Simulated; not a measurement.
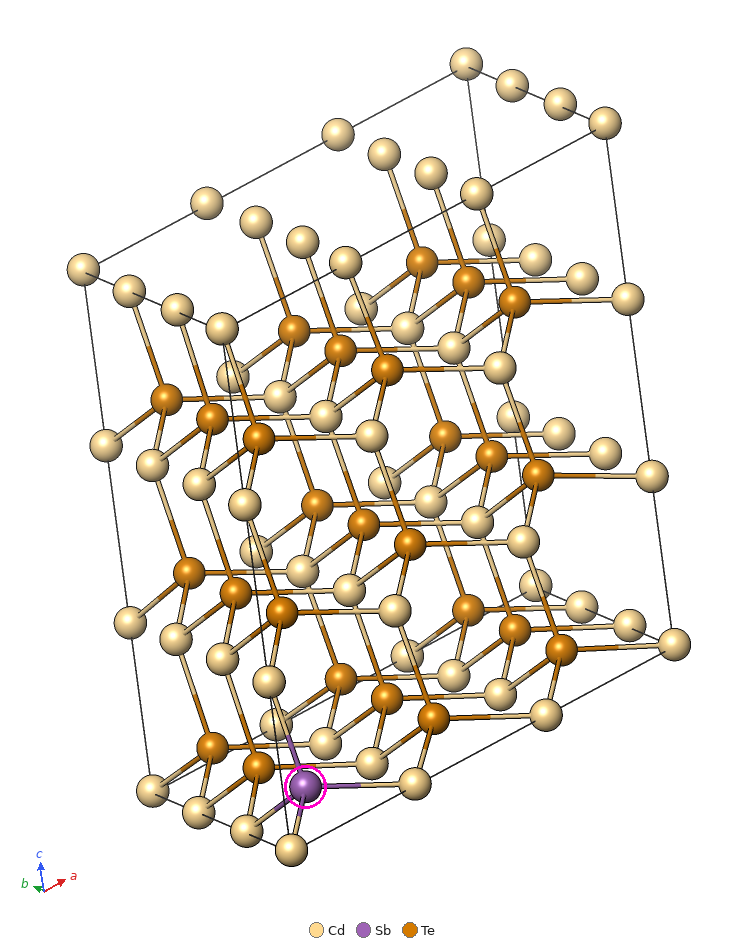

Structure drawing (ball-and-stick), viewed slightly off an axis. The parallelepiped is the simulation cell.

Connected in the drawing: Cd–Sb up to 3.32 Å, Cd–Te up to 3.43 Å (cut-off distances).

The composition is Cd$_{27}$SbTe$_{26}$.

### Give the coordination environment of Te.

Four Cd in a tetrahedral arrangement.

### Identify the circled atom and its coordination.

It is the only antimony atom in the cell, bonded to four Cd in a tetrahedral arrangement.

### What is the dimensionality of the bonded network?

The bonds build a three-dimensional framework.

It goes back to a structure as deposited in the Crystallography Open Database, repeated into a supercell with a point defect put in. The atoms were relaxed in a fixed cell with the program, DFT, PBE, plane-wave PAW, scalar-relativistic, frozen cores.

At this level of theory the cell isn't at rest (compressed, at 8 GPa), so its distances can differ from those at equilibrium, the more so the softer the solid.

The run behind this (54 atoms in its input) took 2.9 min of wall time on 4 threads of Intel Xeon 6975P-C (Granite Rapids), with a peak memory of 6 GiB. The host was shared, and the program was a development build.
